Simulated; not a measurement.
**A point defect in BaTiO3: densities and their changes**

Supercell: a = 7.97 Å, b = 8.04 Å, c = 8.04 Å, α = 89.83°, β = 90.00°, γ = 90.00°.

Method: DFT PBE, scalar-relativistic, plane waves, PAW.

Core electrons are frozen (PAW), so the maps are meaningful between the atoms, not at the nuclei.

Part 1: The defect

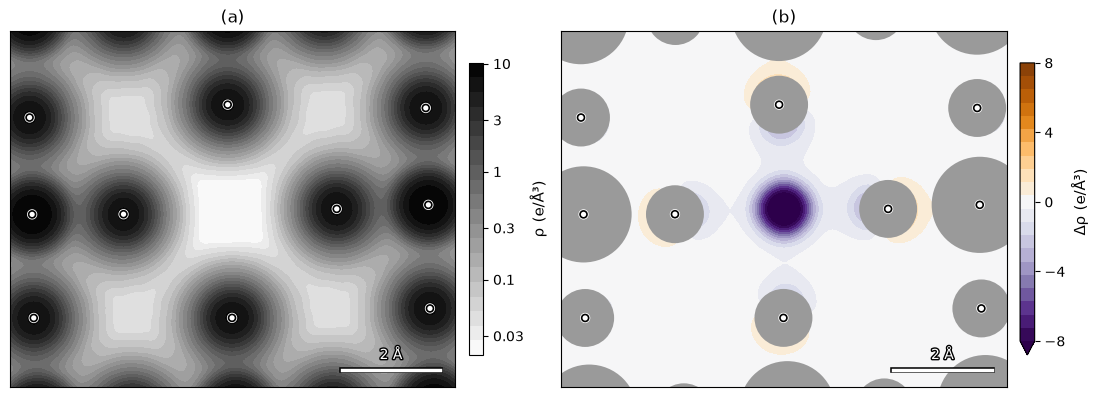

A point defect in BaTiO3, in a 40-site supercell (relaxed): (a) valence pseudo-density and (b) its difference from the perfect crystal, on a plane through the defect site (centre) and two of its neighbours; periodic copies of the defect may show near the edges. Circles mark nuclei; grey discs cover the cores in (b).

Host space group Amm2; k mesh 2×2×2, Gaussian smearing of 0.05 eV; spin-polarised. Periodic copies of the defect are only 8.0 Å apart, so its states may overlap. The defect started at one place with small seeded moments; other sites and spin states weren't tried.

Q: Which defect is it: an oxygen vacancy, a barium vacancy or a titanium vacancy?

A: A titanium vacancy: the site holds no atom, and the density that its bonds or shells gave is missing. Counted by group (filled d shells left out), the cell holds 4 valence electrons fewer than the perfect one.

Part 2: Spin

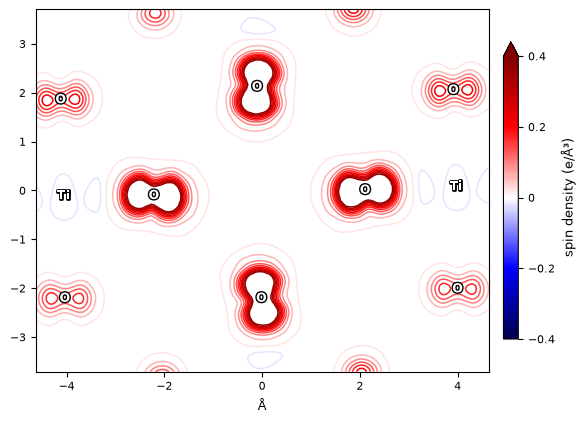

A titanium vacancy in BaTiO3 (40-site supercell, relaxed). Spin density (up less down): a map on a plane through the defect site (centre) and two of its neighbours; periodic copies of the defect may show near the edges.

Q: How large is the moment, and where does it sit?

A: The supercell carries 3.8 μB, not a whole number, so levels are partly filled under the smearing.
- The unpaired spin is partly localised: about 45 % of it stands above the even share that like atoms far from the site hold, and about 60 % lies on the six atoms within 2.3 Å of the site, out of 39. The largest shares are on six O atoms 2.1 Å from the site (60 % together).
- Shares are sums over atomic cells sized by the Bader volumes.
- The cell has no gap at its Fermi level, so the moment rests on partly filled levels; PBE's spreading of carriers and the small cell can cause this, and an isolated defect may keep a whole moment.
- Semilocal functionals tend to spread such a state over equivalent atoms; it may sit on fewer of them in truth.
- Semilocal functionals spread out holes in oxides and halides, where they can trap themselves on one or two anions.
- The cell has no gap at its Fermi level, and in so small a cell a shallow state also piles up near the site, so this doesn't show a bound level.

Part 3: Changing the charge

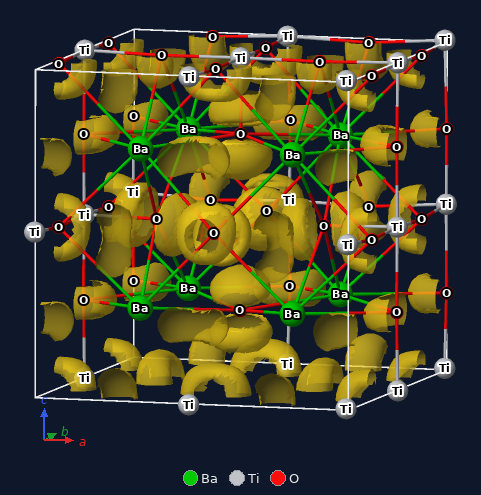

A titanium vacancy in BaTiO3 (40-site supercell, charge −2 at the neutral defect's positions). Change of density from the neutral defect, for each electron added, positive where density is gained: yellow surfaces at +0.004, none at −0.004 1/Å³, in the supercell (defect at the centre) seen slightly off an axis (the regions close to the nuclei are left out). Cores are masked to 1.0 Å (Ba), 1.0 Å (Ti) and 0.6 Å (O).

Host space group Amm2; k mesh 2×2×2, Gaussian smearing of 0.05 eV; spin-polarised; the charge is compensated by a uniform background, with no correction for the cell's size. Periodic copies of the defect are only 8.0 Å apart, so its states may overlap. The defect started at one place with small seeded moments; other sites and spin states weren't tried.

Q: Does the defect hold the charge?

A: The map is the change of the whole density, so it holds the host's screening as well as the carrier: under 10 % of it stands above the even share that like atoms far from the site hold, and about 25 % lies on the six atoms within 2.3 Å of the site, out of 39.
- Shares are sums over atomic cells sized by the Bader volumes.
- The moment goes from 3.8 to 0.5 μB; a value that isn't whole means levels partly filled under the smearing.
- The moment changes by more than the charge, so the spin state changes as well.
- The neutral cell has no gap at its Fermi level: its highest electrons sit in a partly filled band, so moments needn't be whole; PBE's narrow gaps, its spreading of carriers and the small cell can add to this.

Run times: 98 s (neutral defect), 8 s (perfect supercell) and 100 s (charged defect), on 4 threads of Intel(R) Xeon(R) 6975P-C (Granite Rapids) (shared host).
